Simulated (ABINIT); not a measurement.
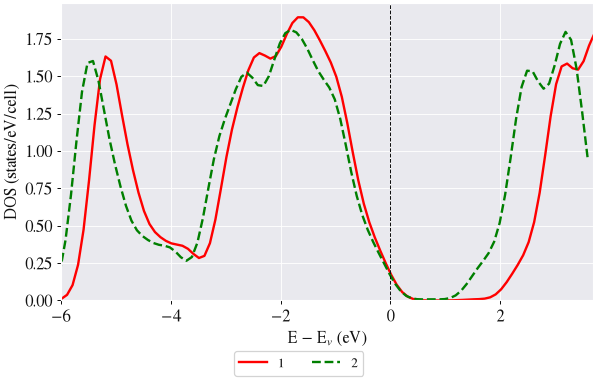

Total densities of states of zincblende InP, space group F-43m, 2 atoms in the primitive cell (cubic a = 5.861 Å), by two methods on the same cell. The DOS curves are built from the levels of the k mesh with Gaussians 0.55 eV wide, which also blur the band edges; ripples of that width can come from the mesh. Each is counted from its own valence-band top.

**Which curve is which? The methods: TB-mBJ, PBE.**

1 is TB-mBJ; 2 is PBE. TB-mBJ gives a gap of 1.56 eV and PBE gives a gap of 0.71 eV.

Settings. TB-mBJ: JTH PAW LDA v2.0, no spin polarisation, no spin-orbit coupling, 8×8×8 k mesh, 707 eV cutoff, Fermi-Dirac smearing of 0.05 eV (ABINIT 10.8.3 (patched build)). PBE: SPMS NC PBE v1.0, no spin polarisation, no spin-orbit coupling, 8×8×8 k mesh, 762 eV cutoff, Fermi-Dirac smearing of 0.05 eV (ABINIT 10.8.3 (patched build)).

Gaps are the smallest over all k points computed. Spin-orbit coupling is left out, which matters for In. LDA, GGA and most meta-GGA functionals understate gaps. TB-mBJ: the constant c of TB-mBJ comes from the pseudo density here, which moves gaps by up to 0.3 eV between sets of potentials. TB-mBJ: the PAW data sets were made with another functional.

Wall time of the runs with 2 atoms in the input: PBE band structure, 1.9 min on one thread of Arm Neoverse V2; TB-mBJ band structure, 8.4 min on one thread of Intel Xeon Platinum 8259CL (Skylake/Cascade Lake). Launch command: `abinit run.abi > log 2>&1`. The times give a sense of scale, and aren't a controlled comparison. The hosts were shared with other jobs, which can slow a run.
